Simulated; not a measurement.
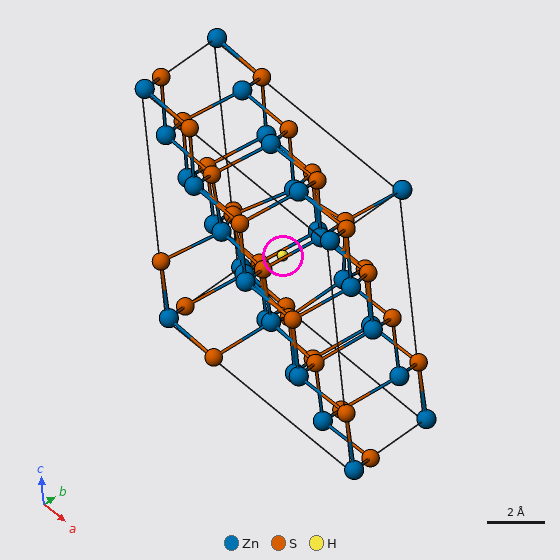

We look at a ball-and-stick model of the crystal slightly off an axis. Lines trace the edges of the supercell. The host is ZnS, in a cell of 32 sites, and the cell carries a charge of -1. A ring marks the defect's site.

Q: Describe the defect.

A: An interstitial hydrogen atom. It has no bonds drawn to it.

The atoms were relaxed in the host's cell with the program, DFT PBE, scalar-relativistic, plane waves, PAW.

Time and hardware: a run of the PBE relaxation behind this (33 atoms in its input) took 72 s on 4 threads of Arm Neoverse V2, with a peak memory of 1.4 GiB. The machine was shared with other jobs. The program was a development build.
